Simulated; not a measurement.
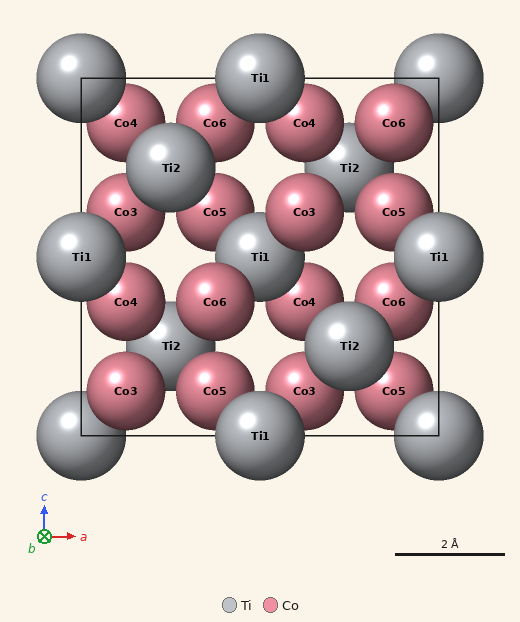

**Figure 1.** The structure as given in the input (spheres-only view of the cell 4 times as large as that of the calculation, set on its symmetry axes, along the b axis; atoms are numbered from 1 in the order of the input).

## Run report: TiCo$_{2}$, phonon calculation

The run: phonon calculation of TiCo$_{2}$ (Fd-3m, 6 atoms in the cell). Method and program: DFT PBE, scalar-relativistic, plane waves, PAW, no spin polarisation.

The structure derives from an entry of the Crystallography Open Database. It belongs to a series of runs on one base structure; here: phonons at volume × 0.98. Figures and captions count atoms from 1; the log counts them from 0 in places.

## Log
```
Engine: dft, x86_64-unknown-linux-gnu
Pseudopotentials: kind: paw
Pseudopotential: Ti, paw, valence charge 12, recommended cutoff 420 eV (normal), Ti.paw
Pseudopotential: Co, paw, valence charge 17, recommended cutoff 420 eV (normal), Co.paw
Functional definition: PBE
  parameter kappa = 0.804
  parameter beta = 0.06672455060314922
  exchange = pbe_x(kappa = kappa, mu = beta*pi^2/3)
  correlation = pbe_c(beta = beta)
Crystal: 6 atoms, lattice volume = 72.214 Å³
Basis set: ecut = 420 eV, 1411 PW (Γ), exchange–correlation on 64×64×64 points (8 copies of the dense FFT grid, shifted against one another)
Bands: 56, of which v1, the nominal top of the filled ones, is band 46 counted from 1 (45 counted from 0)
Symmetry: 48 space group operations
k-points: 282 of 1000 (irreducible under 2 space group operations, time reversal used)
Non-local potential: Ti, projectors of the file, l = 0: 3, l = 1: 2, l = 2: 3, l = 3: 1
Non-local potential: Co, projectors of the file, l = 0: 3, l = 1: 2, l = 2: 3, l = 3: 1
PAW form: soft (Blöchl's): semilocal exchange-correlation on the pseudo side does not see the compensation charge
PAW one-centre angular grid: Ti, 590 points (default); XC on 64 Gauss nodes
PAW one-centre angular grid: Co, 590 points (default); XC on 64 Gauss nodes
Initial density: superposition of atomic densities (neutral atoms: chi_scale 0, normalization atom), corrected by the library's trained network
Initial wavefunctions: pseudopotential atomic-orbital guess
Functional: x = pbe(κ = 0.804, μ = 0.2195149727645171), c = pbe(β = 0.06672455060314922)
SCF iter   1: F=—  HF=-25505.873807 eV  |F-HF|=—  |Δ(HF+E_count)|=         —  Δρ=2.53e-3  dr2=4.02e-3  ethr=1.77e-3  ⟨swp⟩=4.0  Hψ=44703  notcnv=0
preconditioner: auto → Kerker (q_TF=auto, 2.841 Å⁻¹)  [metal: Δε(μ)=0.007 eV  Ē_g=3.683 eV  σ=0.200 eV  W_gap=0.02  n_scr=26 (ndim 8)  ℏωp=29.0 eV  f_vac=0.000  D(μ)=8.32/eV (n_scr^D=112)]
SCF iter   2: F=—  HF=-25505.875032 eV  |F-HF|=—  |Δ(HF+E_count)|=   1.22e-3  Δρ=1.41e-3  dr2=1.32e-3  ethr=4.37e-6  ⟨swp⟩=2.7  Hψ=30724  notcnv=0
SCF iter   3: F=—  HF=-25505.874801 eV  |F-HF|=—  |Δ(HF+E_count)|=   2.30e-4  Δρ=2.60e-4  dr2=3.62e-5  ethr=1.43e-6  ⟨swp⟩=2.0  Hψ=20536  notcnv=0
SCF iter   4: F=—  HF=-25505.874798 eV  |F-HF|=—  |Δ(HF+E_count)|=   3.00e-6  Δρ=1.21e-4  dr2=6.87e-6  ethr=3.93e-8  ⟨swp⟩=2.0  Hψ=22039  notcnv=0
SCF iter   5: F=—  HF=-25505.874799 eV  |F-HF|=—  |Δ(HF+E_count)|=   4.35e-7  Δρ=5.75e-5  dr2=2.26e-6  ethr=7.47e-9  ⟨swp⟩=2.2  Hψ=24671  notcnv=0
SCF iter   6: F=—  HF=-25505.874799 eV  |F-HF|=—  |Δ(HF+E_count)|=   2.73e-7  Δρ=1.65e-5  dr2=8.03e-8  ethr=2.46e-9  ⟨swp⟩=2.0  Hψ=20795  notcnv=0
SCF iter   7: F=—  HF=-25505.874799 eV  |F-HF|=—  |Δ(HF+E_count)|=   2.05e-8  Δρ=4.70e-6  dr2=1.12e-8  ethr=8.73e-11  ⟨swp⟩=2.1  Hψ=22314  notcnv=0
SCF iter   8: F=—  HF=-25505.874799 eV  |F-HF|=—  |Δ(HF+E_count)|=   2.62e-9  Δρ=4.46e-6  dr2=8.47e-9  ethr=1.21e-11  ⟨swp⟩=2.0  Hψ=21551  notcnv=0
SCF iter   9: F=—  HF=-25505.874799 eV  |F-HF|=—  |Δ(HF+E_count)|=  2.91e-10  Δρ=7.82e-7  dr2=2.31e-10  ethr=9.21e-12  ⟨swp⟩=1.0  Hψ=15463  notcnv=0
SCF iter  10: F=-25505.874799 eV  HF=-25505.874799 eV  |F-HF|=3.64e-12  |Δ(HF+E_count)|=  4.37e-11  Δρ=1.21e-7  dr2=4.35e-12  ethr=1.00e-12  ⟨swp⟩=7.5  Hψ=83299  notcnv=0
SCF 1 converged in 10 iterations: F = -25505.874799 eV  dr2 = 4.35e-12
  greatest PAW one-centre occupation: 1.000 electrons in one spin orbital (limit 2), on the Co atom at site 5 (counted from 0), in its partial waves of l = 0
```

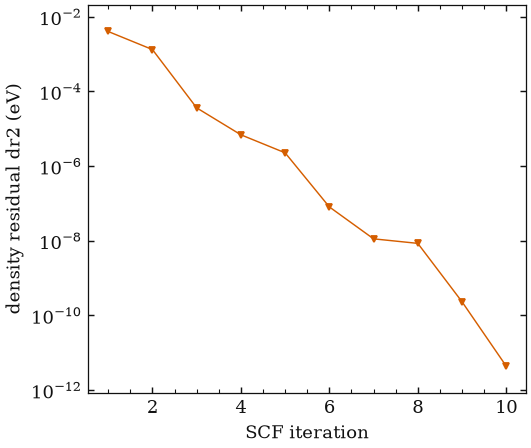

**Figure 2.** Convergence of the self-consistent field: density residual dr2 against the SCF iteration. The residual falls at every step.

```
DFPT response loops at Γ: preconditioner auto → Kerker (q_TF=auto, 2.841 Å⁻¹) (partly filled bands, converged f_vac=0.000); β = 1.00, the filter's whole step (`scf.mixing.beta` (0.50) is not read by the response loops under this deck's `scf.mixing.preconditioner`; to damp them name `kerker` or `kerker_dos`, under which they read `scf.mixing.beta`, and type it under 1.00, their step now; both keys bind the ground state too); Broyden in place of MSR1
SCF converged after 10 iterations
Free energy (F): -25505.874799 eV
Harris-Foulkes:  -25505.874799 eV  (|F-HF|=3.64e-12)
Internal energy: -25505.707680 eV  (E = F + TS)
E sigma→0 (E₀):  -25505.791239 eV
Entropy (-TS):   -0.167119 eV (-27.853 meV/atom)
Fermi energy:    17.876100 eV
--- Per-component energies (eV) ---
  E_band       = -1246.555351
  E_kinetic    = 2376.429992
  E_local      = -14093.540396  (includes V_loc(G=0)·N_el)
  E_nonlocal   = 1819.409101
  E_hartree    = 6008.210957
  E_xc         = -837.618423
  E_vxc        = -1073.632329  (∫ρ·V_xc dr)
  E_paw        = -8151.385731  (= ΣΔE_a)
  E_vpaw       = -2291.644144  (= ΣTr[D̂ρ^β])
  E_aug_tail   = 0.000634  (compensation charges beyond the density's cutoff)
  E_ewald      = -12627.213813
  E_smearing   = -0.167119  (= −TS)
  E_closure    = 0.000000  (closes the sum)
  Σ components = -25505.874799   (vs F -25505.874799, Δ=0.00e0)
--- Band table (eV; the first three rows and the last of 282) ---
  k-point 0: bands = ["-77.1634", "-77.0820", "-77.0820", "-77.0820", "-40.8355", "-40.5221", "-40.5221", "-40.5221", "-40.4065", "-40.4065", "-40.2465", "-40.2465", "-40.2465", "-40.2275", "-40.2275", "-40.2275", "-39.1954", "-39.0977", "-15.5127", "-15.5127", "-15.5127", "-15.3022", "-15.3022", "-15.3022", "9.5942", "13.0005", "13.8222", "13.8222", "13.8222", "14.6760", "14.6760", "14.6760", "15.0074", "15.0074", "16.5227", "16.5227", "17.0602", "17.0602", "17.0602", "17.1312", "17.1312", "17.1312", "17.2602", "17.2602", "17.3345", "17.3345", "17.3345", "18.7253", "18.7253", "18.7253", "18.9079", "18.9079", "18.9079", "19.2251", "20.5039", "20.5039"]
  k-point 1: bands = ["-77.1620", "-77.0835", "-77.0820", "-77.0820", "-40.8273", "-40.5213", "-40.5186", "-40.5186", "-40.4047", "-40.4047", "-40.2564", "-40.2483", "-40.2483", "-40.2311", "-40.2311", "-40.2275", "-39.1930", "-39.0995", "-15.5149", "-15.5149", "-15.5119", "-15.3037", "-15.2999", "-15.2999", "9.7108", "13.0476", "13.8386", "13.8440", "13.8440", "14.6074", "14.7088", "14.7088", "15.0308", "15.0308", "16.4544", "16.4544", "16.7942", "16.8583", "16.8583", "17.1426", "17.1426", "17.2206", "17.3155", "17.3155", "17.3290", "17.4961", "17.4961", "18.3560", "18.7187", "18.7187", "18.7253", "18.8985", "18.8985", "19.7384", "20.4742", "20.4742"]
  k-point 2: bands = ["-77.1578", "-77.0877", "-77.0820", "-77.0820", "-40.8047", "-40.5183", "-40.5092", "-40.5092", "-40.3986", "-40.3986", "-40.2843", "-40.2583", "-40.2583", "-40.2368", "-40.2368", "-40.2275", "-39.1865", "-39.1045", "-15.5204", "-15.5204", "-15.5105", "-15.3069", "-15.2942", "-15.2942", "10.0519", "13.1575", "13.8859", "13.9047", "13.9047", "14.4245", "14.8053", "14.8053", "15.1003", "15.1003", "16.2931", "16.2931", "16.3483", "16.5261", "16.5261", "17.0521", "17.1998", "17.1998", "17.3146", "17.3846", "17.3846", "17.7496", "17.7496", "17.8506", "18.5881", "18.5881", "18.7252", "18.9739", "18.9739", "20.3294", "20.4147", "20.4147"]
  k-point 281: bands = ["-77.1431", "-77.1024", "-77.0820", "-77.0820", "-40.7353", "-40.4929", "-40.4853", "-40.4853", "-40.3851", "-40.3436", "-40.3436", "-40.3346", "-40.3346", "-40.2400", "-40.2400", "-40.2275", "-39.1650", "-39.1223", "-15.5336", "-15.5336", "-15.5124", "-15.3095", "-15.2806", "-15.2806", "11.6921", "12.6417", "13.7576", "14.1020", "14.1020", "14.3935", "15.1883", "15.1883", "15.4616", "15.5217", "15.5217", "15.5694", "15.6302", "15.6302", "15.8857", "15.8857", "17.2222", "17.2222", "17.2771", "17.5165", "17.5165", "18.0289", "18.0289", "18.4283", "18.4283", "18.7251", "18.7688", "19.1460", "19.1675", "19.1675", "20.5326", "20.5326"]
--- Phonons (Γ-DFPT): 2 representative perturbations + reference, on 282 of 1000 k-points (Σ response iterations 8) ---
  k mesh reduced under 2 symmetry operations, with k and −k counted as one. Each operation leaves every solved perturbation unchanged. A smaller set is not used because it would not reduce the number of displacements times k-points to solve
  ASR residual: 3.211e-5 → 0.000e0 eV/Å²; symmetrization residual: 8.083e-6 eV/Å²
  ASR residual per site (eV/Å²): 3.21e-5 3.21e-5 2.11e-5 2.11e-5 2.11e-5 2.11e-5
  Γ frequencies (cm⁻¹): -33.77 -33.77 -33.77 0.00 0.00 0.00 161.87 161.87 161.87 198.76 198.76 239.06 239.06 239.06 302.34 302.34 302.34 385.57
  non-analytic LO–TO correction: not included (Born effective charges unavailable; polar crystals: no LO–TO splitting at Γ)
```

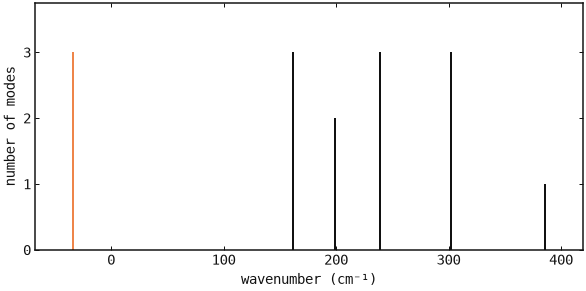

**Figure 3.** Optical phonons at the zone centre (no LO–TO term); neighbouring modes closer than 3 cm⁻¹ are counted in one stick, and imaginary ones are drawn at negative wavenumbers. 15 modes from 34i to 386 cm⁻¹, 3 imaginary beyond 8i (34i, 34i, 34i cm⁻¹): the structure is unstable at the zone centre.

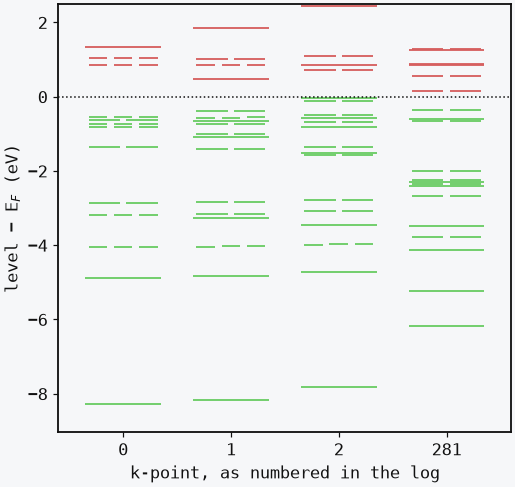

**Figure 4.** Kohn–Sham levels near the Fermi level (dotted) at the few k-points that the log prints; levels within 0.02 eV of each other stand side by side. The system is metallic on the full mesh.

The run was set up as follows.

## The input
```yaml
crystal:
  lattice:
    - [0.0, 3.3051928526, 3.3051928526]
    - [3.3051928526, 0.0, 3.3051928526]
    - [3.3051928526, 3.3051928526, 0.0]
  atoms:
    - { symbol: Ti, position: [0.5, 0.5, 0.5] }
    - { symbol: Ti, position: [0.75, 0.75, 0.75] }
    - { symbol: Co, position: [0.125, 0.125, 0.125] }
    - { symbol: Co, position: [0.625, 0.125, 0.125] }
    - { symbol: Co, position: [0.125, 0.125, 0.625] }
    - { symbol: Co, position: [0.125, 0.625, 0.125] }
basis:
  ecutwfc: 420
kpoints:
  mp_grid: { grid: [10, 10, 10] }
hamiltonian:
  xc: pbe
scf:
  occupations: { method: gaussian, width: 0.2 }
output:
  eigenvalues: true
phonons:
  method: dfpt
  eigenvectors: true
```

Launch command:
```bash
dft run input.yaml --threads 2 --pin off --max-ram 7168MiB --backend cpu --events-out ev --progress --plain --runs-dir out
```

## Key numbers

- outcome: converged
- space group (tolerance 0.01 Å): Fd-3m (227)
- electrons treated: 92
- free energy: −25505.8748 eV
- Fermi energy: 17.876 eV
- gap on the k-point mesh: none (metallic)
- hardware: 2 threads of Intel Xeon @ 2.70GHz, 189 GiB of memory available, shared host
- wall time: 3.7 min (CPU time 7.2 min)
- peak memory: 3.8 GiB

## Remarks

Results for this metal are sensitive to the k-point mesh. The run has no spin polarisation, so a magnetic state may lie lower.
